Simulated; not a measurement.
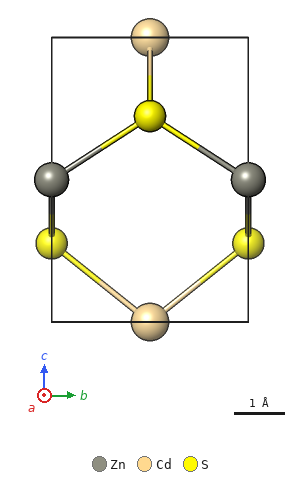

Crystalline ZnCdS$_{2}$ (P-4m2): the ratio of the cell's length along z to its lengths across, counted as 1 for the reference, is changed at fixed volume (a c/a path), with the atoms kept at their fractional coordinates. x, y and z are the Cartesian axes of the input. The picture shows the reference cell. Style: ball-and-stick. Shown: the cell of the calculation, along the a axis.

Level of theory: DFT PBEsol, scalar-relativistic, plane waves, PAW. (plane-wave cutoff 420 eV; k-point mesh 8 × 8 × 6; occupations gaussian; smearing width 0.05 eV; no spin polarisation). Energies (free energies at the smearing named) are counted from the cell as listed in its source, which wasn't relaxed.

```
CELL_PARAMETERS angstrom
3.95435 0.00000 0.00000
0.00000 3.95435 0.00000
0.00000 0.00000 5.71912
ATOMIC_POSITIONS crystal
Zn 0.00000 0.00000 0.50000
Cd 0.50000 0.50000 0.00000
S 0.50000 0.00000 0.27642
S 0.00000 0.50000 0.72358
```

**Predict the energy profile (the relative ratio: 0.85, 0.92, 1.00, 1.10, 1.20).**

```
axial ratio over its reference value  E − E(ref) (meV/atom)
                                0.85                   28.3
                                0.92                    7.4
                                1.00                    0.0
                                1.10                   17.5
                                1.20                   67.0
```

Of the computed points the lowest is at the relative ratio 1.00, 0.0 meV/atom. The end points stand at 28.3 meV/atom (0.85) and 67.0 meV/atom (1.20). The unrelaxed reference is under a pressure of −1.7 GPa. The distortion keeps the space group P-4m2. At the relative ratio 1.20 the cell of the drawing goes a 3.954 → 3.721 Å, b 3.954 → 3.721 Å, c 5.719 → 6.458 Å.

As a plot:

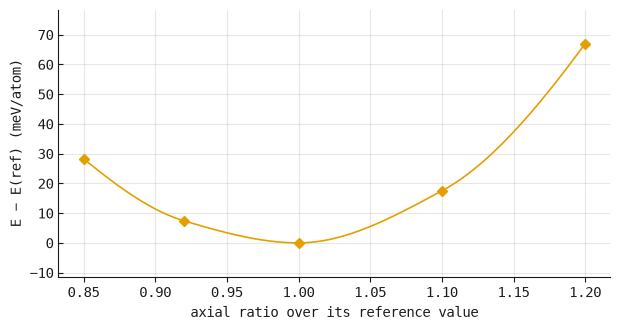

Time and hardware: 5 of the runs behind this (PBEsol single point; inputs of 4 atoms) took 12 s of wall time each, on one thread (processor not recorded). The program was a development build.
